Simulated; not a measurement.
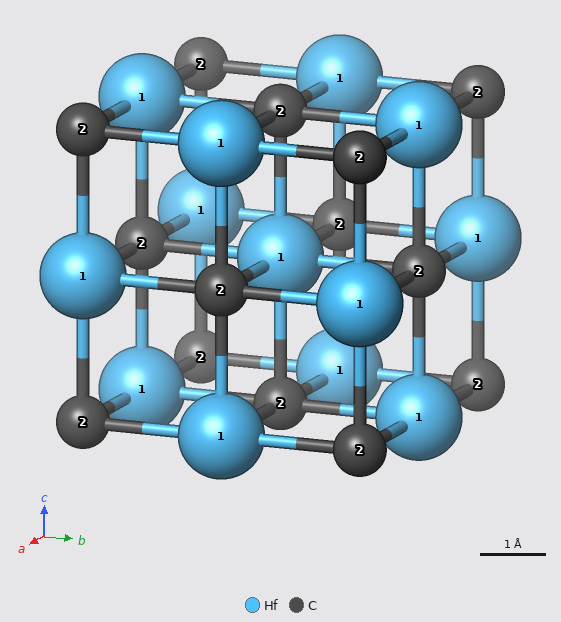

Fig. 1: The structure (ball-and-stick view of the cell 4 times as large as that of the calculation, set on its symmetry axes, seen slightly off an axis; atoms are numbered from 1 in the order of the input). An atom can appear more than once, as a periodic image.

## Band-structure calculation of HfC

The run: band-structure calculation of HfC (Fm-3m, 2 atoms in the cell). Method and program: DFT, LDA, PAW with the program's default frozen-core files, scalar-relativistic, no spin polarisation.

The structure derives from an entry of the Crystallography Open Database. It belongs to a series of runs on one base structure; here: functional lda, PAW files. Figures and captions count atoms from 1; the log counts them from 0 in places.

### Input
```yaml
crystal:
  lattice:
    - [0.0, 2.325, 2.325]
    - [2.325, 0.0, 2.325]
    - [2.325, 2.325, 0.0]
  atoms:
    - { symbol: Hf, position: [0.5, 0.5, 0.5] }
    - { symbol: C, position: [0.0, 0.0, 0.0] }
kpoints:
  mp_grid: { grid: [15, 15, 15] }
  band_path:
    path:
      - [0.0, 0.0, 0.0]
      - [0.5, 0.0, 0.5]
      - [0.625, 0.25, 0.625]
      - [0.375, 0.375, 0.75]
      - [0.0, 0.0, 0.0]
      - [0.5, 0.5, 0.5]
      - [0.5, 0.25, 0.75]
      - [0.5, 0.0, 0.5]
    npoints: 5
scf:
  occupations: { method: fermi_dirac, width: 0.05 }
hamiltonian:
  xc: lda
  pseudopotentials: { kind: paw }
output:
  forces: true
  stress: true
  eigenvalues: true
  efg: { contact_densities: true }
  write_density: true
  write_potential: true
  elf: true
  volumetric_format: npy
```

Command:
```bash
dft run input.yaml --threads 1 --pin off --max-ram 2048MiB --backend cpu --events-out ev --progress --plain --runs-dir out
```

### The program's output
```
Hf: output.efg is read without spin–orbit coupling, which moves field gradients at and beside such atoms by some per cent and up to a factor of two; PAW files take it under magnetization.noncollinear and magnetization.spin_orbit
Engine: dft, x86_64-unknown-linux-gnu
Pseudopotentials: kind: paw
Pseudopotential: Hf, paw, valence charge 26, recommended cutoff 420 eV (normal), Hf.paw
Pseudopotential: C, paw, valence charge 4, recommended cutoff 420 eV (normal), C.paw
Functional definition: SPW92
  exchange = slater_x
  correlation = pw_c
Crystal: 2 atoms, lattice volume = 25.136 Å³
Basis set: ecut = 420 eV, 531 PW (Γ)
Bands: 19, of which v1, the nominal top of the filled ones, is band 15 counted from 1 (14 counted from 0)
Symmetry: 48 space group operations
Space group: Fm-3m (ITA 225), of the structure as read, at distance tolerance 2.9e-5 Å
k-points: 120 of 3375
Non-local potential: Hf, projectors of the file, l = 0: 3, l = 1: 2, l = 2: 2, l = 3: 3
Non-local potential: C, projectors of the file, l = 0: 2, l = 1: 2, l = 2: 1
PAW form: soft (Blöchl's): semilocal exchange-correlation on the pseudo side does not see the compensation charge
PAW frozen core: Hf, regenerated for the run's functional, and the local potential with it (the file was generated under x = pbe(κ = 0.804, μ = 0.2195149727645171), c = pbe(β = 0.06672455060314922))
PAW frozen core: C, regenerated for the run's functional, and the local potential with it (the file was generated under x = pbe(κ = 0.804, μ = 0.2195149727645171), c = pbe(β = 0.06672455060314922))
PAW one-centre angular grid: Hf, 590 points (default); XC on 64 Gauss nodes
PAW one-centre angular grid: C, 110 points (default); XC on 64 Gauss nodes
Initial density: superposition of atomic densities (neutral atoms: chi_scale 0, normalization atom), corrected by the library's trained network
Initial wavefunctions: pseudopotential atomic-orbital guess
Functional: x = slater, c = lda
SCF iter   1: F=—  HF=-15721.835795 eV  |F-HF|=—  |Δ(HF+E_count)|=         —  Δρ=8.31e-3  dr2=2.11e-2  ethr=1.77e-3  ⟨swp⟩=5.1  Hψ=9474  notcnv=0
preconditioner: auto → Kerker (q_TF=auto, 2.810 Å⁻¹)  [metal: Δε(μ)=0.009 eV  Ē_g=18.114 eV  σ=0.050 eV  W_gap=0.04  n_scr=14 (ndim 8)  ℏωp=39.2 eV  f_vac=0.000  D(μ)=0.41/eV (n_scr^D=0)]
SCF iter   2: F=—  HF=-15721.831215 eV  |F-HF|=—  |Δ(HF+E_count)|=   4.58e-3  Δρ=3.63e-3  dr2=2.39e-3  ethr=7.04e-5  ⟨swp⟩=2.0  Hψ=3634  notcnv=0
SCF iter   3: F=—  HF=-15721.830784 eV  |F-HF|=—  |Δ(HF+E_count)|=   4.31e-4  Δρ=1.50e-3  dr2=3.56e-4  ethr=7.98e-6  ⟨swp⟩=2.0  Hψ=3524  notcnv=0
SCF iter   4: F=—  HF=-15721.830570 eV  |F-HF|=—  |Δ(HF+E_count)|=   2.14e-4  Δρ=8.83e-4  dr2=8.73e-5  ethr=1.19e-6  ⟨swp⟩=2.1  Hψ=3660  notcnv=0
SCF iter   5: F=—  HF=-15721.830563 eV  |F-HF|=—  |Δ(HF+E_count)|=   6.41e-6  Δρ=1.60e-4  dr2=2.73e-6  ethr=2.91e-7  ⟨swp⟩=2.1  Hψ=4112  notcnv=0
SCF iter   6: F=—  HF=-15721.830561 eV  |F-HF|=—  |Δ(HF+E_count)|=   2.88e-6  Δρ=3.48e-5  dr2=2.39e-7  ethr=9.08e-9  ⟨swp⟩=3.2  Hψ=4805  notcnv=0
SCF iter   7: F=—  HF=-15721.830560 eV  |F-HF|=—  |Δ(HF+E_count)|=   4.59e-7  Δρ=1.59e-5  dr2=4.80e-8  ethr=3.33e-10  ⟨swp⟩=10.4  Hψ=17678  notcnv=0
SCF iter   8: F=-15721.830560 eV  HF=-15721.830560 eV  |F-HF|=2.41e-8  |Δ(HF+E_count)|=   4.44e-8  Δρ=6.07e-6  dr2=6.29e-9  ethr=1.60e-10  ⟨swp⟩=9.2  Hψ=15656  notcnv=0
SCF 1 converged in 8 iterations: F = -15721.830560 eV  dr2 = 6.29e-9
  greatest PAW one-centre occupation: 0.998 electrons in one spin orbital (limit 2), on the Hf atom at site 0 (counted from 0), in its partial waves of l = 3
```

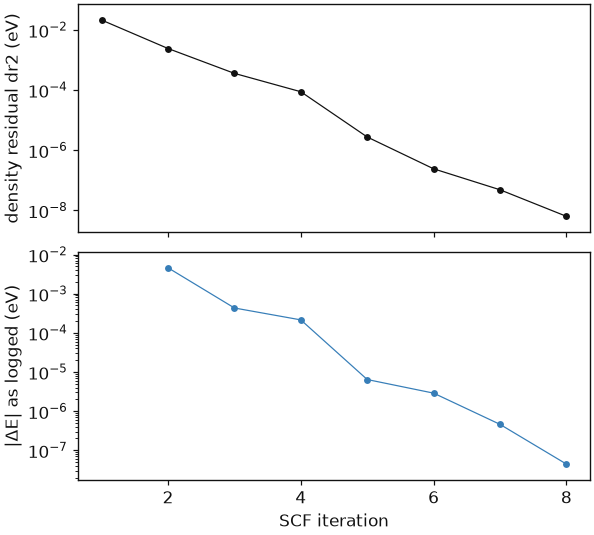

Fig. 2: Convergence of the self-consistent field: density residual dr2 and size of the energy change against the SCF iteration. The residual falls at every step.

```
NSCF: frozen V_eff on 36 k-points
SCF converged after 8 iterations
Free energy (F): -15721.830560 eV
Harris-Foulkes:  -15721.830560 eV  (|F-HF|=2.41e-8)
Internal energy: -15721.827403 eV  (E = F + TS)
E sigma→0 (E₀):  -15721.828981 eV
Entropy (-TS):   -0.003157 eV (-1.579 meV/atom)
Fermi energy:    19.758781 eV
--- Per-component energies (eV) ---
  E_band       = 101.515618
  E_kinetic    = 511.399594
  E_local      = -5003.460670  (includes V_loc(G=0)·N_el)
  E_nonlocal   = -1204.535575
  E_hartree    = 2358.698208
  E_xc         = -345.857192
  E_vxc        = -326.739154  (∫ρ·V_xc dr)
  E_paw        = -6777.151380  (= ΣΔE_a)
  E_vpaw       = 1407.461541  (= ΣTr[D̂ρ^β])
  E_aug_tail   = 0.000007  (compensation charges beyond the density's cutoff)
  E_ewald      = -5263.440471
  E_core_change = 2.520075  (= ΣΔE_core)
  E_smearing   = -0.003157  (= −TS)
  E_closure    = 0.000000  (closes the sum)
  Σ components = -15721.830560   (vs F -15721.830560, Δ=0.00e0)
--- Forces (eV/Å), atoms counted from 1 ---
  atom   1  Hf     0.00000000    -0.00000000    -0.00000000
  atom   2  C     -0.00000000     0.00000000     0.00000000
  max |Σ_I F_I| component: 9.03e-29 eV/Å
--- Stress (GPa, compression-positive) ---
      -11.906516       0.000000       0.000000
       -0.000000     -11.906516       0.000000
       -0.000000       0.000000     -11.906516
  P = ⅓ Tr σ = -11.9065 GPa (-119.065 kbar)
--- PAW observables at the nuclei: V_zz in 10²¹ V/m², potentials from the cell's mean, atoms counted from 1 ---
  atom   1  Hf V_zz =    -0.000000   η = 0.0000   by run symmetry: forbidden
            electrostatic potential = -14184.824014 V   contact ρ = 7500164.700100 e/Å³
  atom   2  C  V_zz =    +0.000000   η = 0.0000   by run symmetry: forbidden
            electrostatic potential = -427.383369 V   contact ρ = 852.696597 e/Å³
--- Band table (eV; the first three rows and the last of 120) ---
  k-point 0: bands = ["-41.3195", "-9.7777", "-9.7777", "-9.7777", "7.5916", "8.6603", "8.6705", "8.6705", "8.6705", "8.7507", "8.7507", "8.7507", "20.8457", "20.8457", "20.8457", "21.0549", "21.0549", "21.0549", "23.0735"]
  k-point 1: bands = ["-41.3178", "-9.8092", "-9.7808", "-9.7808", "7.7011", "8.6620", "8.6731", "8.6731", "8.6734", "8.7482", "8.7482", "8.7508", "19.9784", "20.2420", "20.2420", "21.3135", "21.3135", "21.6524", "23.6468"]
  k-point 2: bands = ["-41.3128", "-9.8970", "-9.7893", "-9.7893", "8.0114", "8.6667", "8.6805", "8.6805", "8.6902", "8.7414", "8.7414", "8.7511", "18.8504", "19.3722", "19.3722", "21.6795", "21.6795", "22.0983", "24.8224"]
  k-point 119: bands = ["-41.2655", "-10.2130", "-10.1869", "-10.0140", "8.6604", "8.6917", "8.6990", "8.7018", "8.7178", "8.7263", "8.7274", "10.3623", "16.5733", "17.0692", "17.2684", "23.0274", "23.7152", "26.3509", "26.8627"]
```

### File rho_z.tsv
```
# z_ang	rho[e/angstrom^3]
# format = dft-planar-average/11
# lattice	0.000000000	2.325000000	2.325000000
# lattice	2.325000000	0.000000000	2.325000000
# lattice	2.325000000	2.325000000	0.000000000
# sites	2
# site	72	2.325000000	2.325000000	2.325000000
# site	6	0.000000000	0.000000000	0.000000000
0.000000	4.892062e-1
0.137002	4.860560e-1
0.274004	4.779485e-1
0.411006	4.717660e-1
0.548008	4.852030e-1
0.685010	5.488702e-1
0.822012	7.020316e-1
0.959014	9.797455e-1
1.096016	1.391058e0
1.233017	1.896357e0
1.370019	2.400916e0
1.507021	2.778205e0
1.644023	2.918479e0
1.781025	2.778205e0
1.918027	2.400916e0
2.055029	1.896357e0
2.192031	1.391058e0
2.329033	9.797455e-1
2.466035	7.020316e-1
2.603037	5.488702e-1
2.740039	4.852030e-1
2.877041	4.717660e-1
3.014043	4.779485e-1
3.151045	4.860560e-1
```

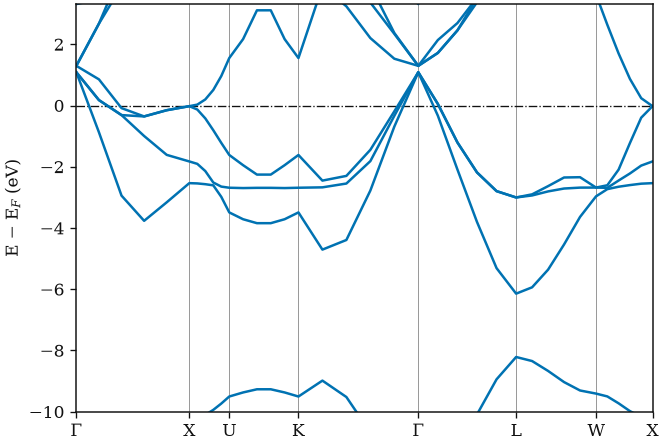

Fig. 3: Band structure along Γ–X–U–K–Γ–L–W–X, with energies from the Fermi level. Bands cross the Fermi level: a metal at this level of theory.

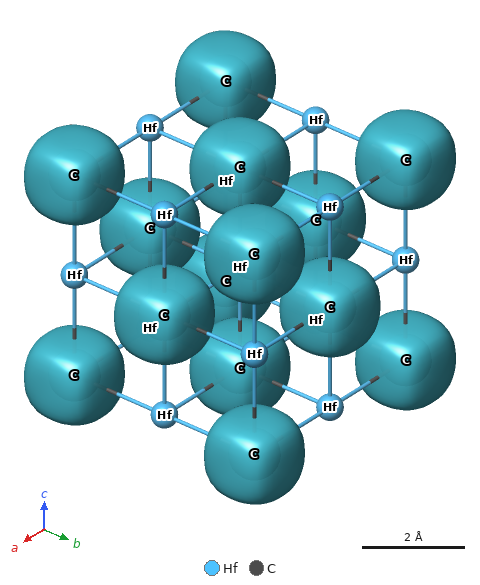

Fig. 4: Isosurface of the electron localisation function at 0.7 (cyan), seen at an oblique angle. Core shells and regions of very low density are left out. Sticks mark near contacts. The outline is the cell set on symmetry axes. Along the contacts the grid gives the following. Hf–C (2.33 Å): the ELF is about 0.25 at the midpoint; no shared pair; the contact is polar. The plotted fields are those of the smooth pseudo-waves, so they aren't physical inside the PAW spheres.

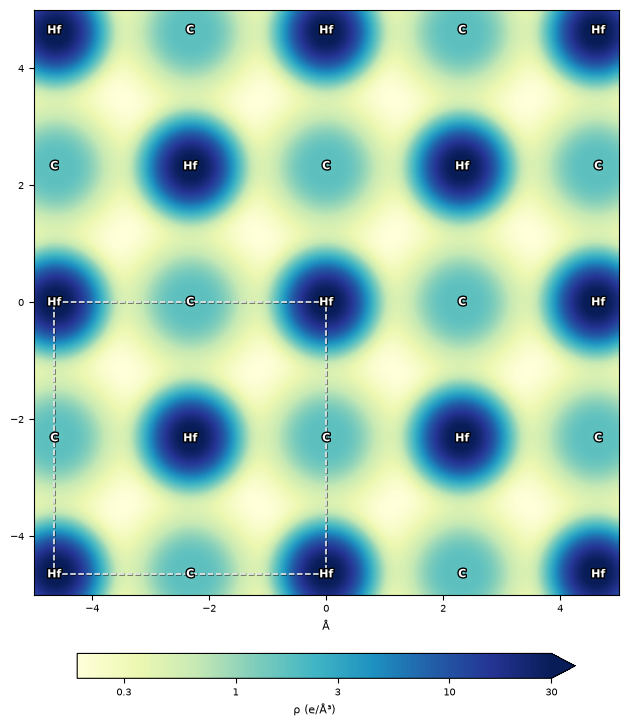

Fig. 5: Valence pseudo-density on the (010) plane of the conventional cell. Atoms in the plane: Hf and C. Hf–C (2.32 Å): the density is about 0.5 e/Å³ at the midpoint. Away from the nuclei the density in this plane falls to 0.18 e/Å³ at its lowest.

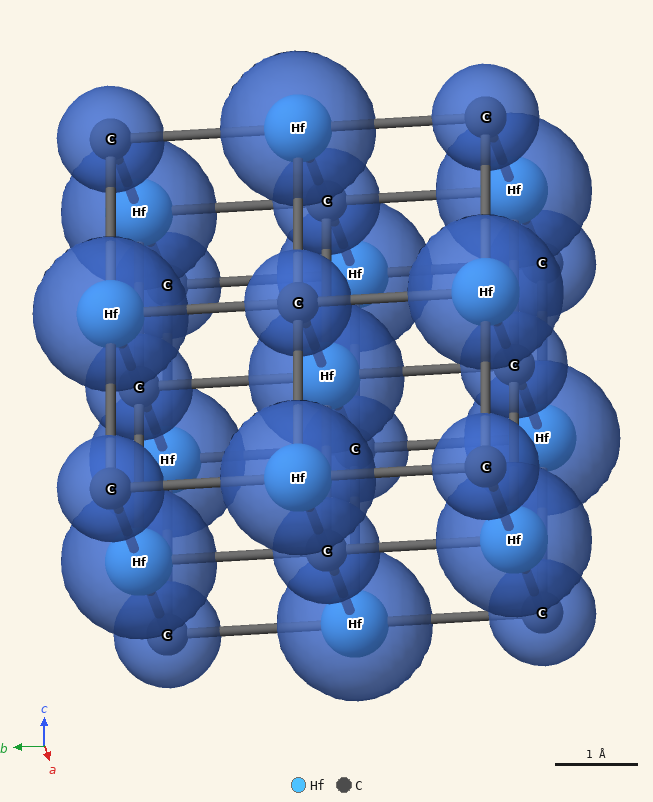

Fig. 6: Isosurface of the valence electron density at 1 e/Å³ (blue), seen at an oblique angle. Sticks mark near contacts. The outline is the cell set on symmetry axes. At this value the density breaks into separate islands; it holds about 75 % of the electrons treated as valence (semicore included). It is pinched off along the Hf–C (2.33 Å) contacts. On the grid the lowest density along these lines, outside the cores, is 0.48 e/Å³ (Hf–C, 2.33 Å).

### Results in brief

- outcome: converged
- space group (tolerance 0.01 Å): Fm-3m (225)
- electrons treated: 30
- free energy: −15721.8306 eV
- Fermi energy: 19.759 eV
- pressure: −11.91 GPa
- field gradient V_zz (10²¹ V/m²): zero at all sites
- electronic character: metal
- largest force (length of the vector): under 0.001 eV/Å
- hardware: 1 thread of AMD EPYC (Zen 5), 32 GiB of memory available, shared host
- wall time: 2.7 s
- peak memory: 0.47 GiB

The program warns: the field gradients leave out spin–orbit coupling. Spin–orbit coupling is left out, which matters for Hf. The cell is under a tension of 11.9 GPa at this level, so it is not at its volume of zero pressure.
